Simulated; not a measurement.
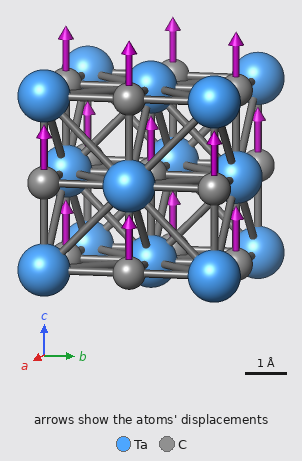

One vibrational mode of crystalline TaC relaxed at 11 GPa at the zone centre. The purple arrows are the displacements of the atoms (eigenvector over the root of the mass), of arbitrary overall length and sign. Style: ball-and-stick. Shown: the conventional cell (4 times the calculation's cell), slightly off an axis. Lengths and directions refer to the drawn axes.

Method: DFT LDA, scalar-relativistic, plane waves, PAW. Settings: plane-wave cutoff 420 eV; k-point mesh 16 × 16 × 16; occupations fermi dirac; smearing width 0.15 eV; target pressure 11 GPa; no spin polarisation.

The frequencies depend somewhat on the k-mesh and the smearing.

Give the symmetry, activity and frequency of this mode.

Answer. This is the T₁u mode (triply degenerate; one member of the set is drawn) at 601 cm⁻¹, the only optical level, infrared-active by symmetry. The C sublattice moves against the Ta sublattice, along c; it stretches short C–Ta bonds (2.19 Å); the kinetic energy is shared as C 94 %, Ta 6 %. In this calculation the crystal has no gap, so free carriers would screen its infrared response.

The LDA phonon run behind this needed 23 s (wall time) on one thread of Intel Xeon Platinum 8488C (Sapphire Rapids), with a peak memory of 0.65 GiB. Launch command: `dft run input.yaml --threads 1 --pin off --max-ram 3072MiB --backend cpu --events-out ev --progress --plain --runs-dir out`. The host was shared with other jobs. The program was a development build.
